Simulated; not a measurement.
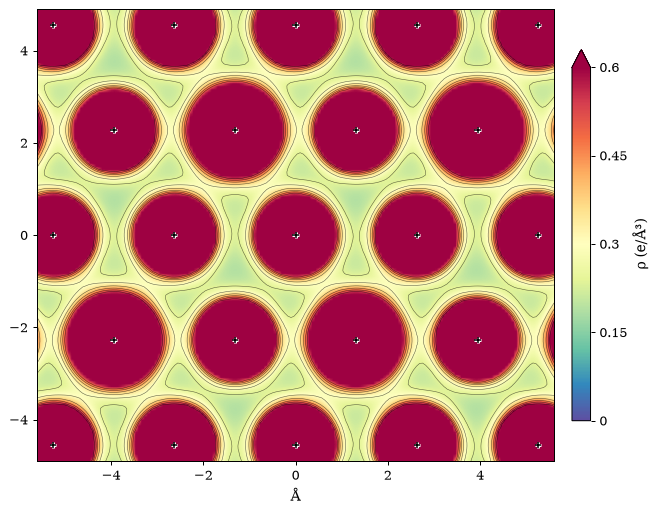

The valence charge density (pseudo) on a plane through atoms (crosses mark nuclei in the plane).

Method: DFT PBE, scalar-relativistic, plane waves, PAW.

Candidates:
A. Cu3Pd, a = 3.72 Å, b = 3.72 Å, c = 3.72 Å, α = 90.00°, β = 90.00°, γ = 90.00°. Space group Pm-3m; computed without spin polarisation.
B. AlAs, a = 5.73 Å, b = 5.73 Å, c = 5.73 Å, α = 90.00°, β = 90.00°, γ = 90.00°. Space group F-43m.
C. LiC, a = 3.65 Å, b = 4.83 Å, c = 5.43 Å, α = 90.00°, β = 90.00°, γ = 90.00°. Space group Immm.

### Which candidate gave the map?

Candidate A: Cu3Pd on the (111) plane of the conventional cell, which holds Cu and Pd. Cu–Cu (2.63 Å): ρ is about 0.23 e/Å³ halfway. Cu–Pd (2.63 Å): ρ is about 0.3 e/Å³ halfway.

Time and hardware: 3 timed runs behind this (inputs of 2 to 4 atoms) took 11 to 59 s of wall time each, on one thread of Arm Neoverse V2 (where recorded). Some hosts were shared with other jobs. The program was a development build.
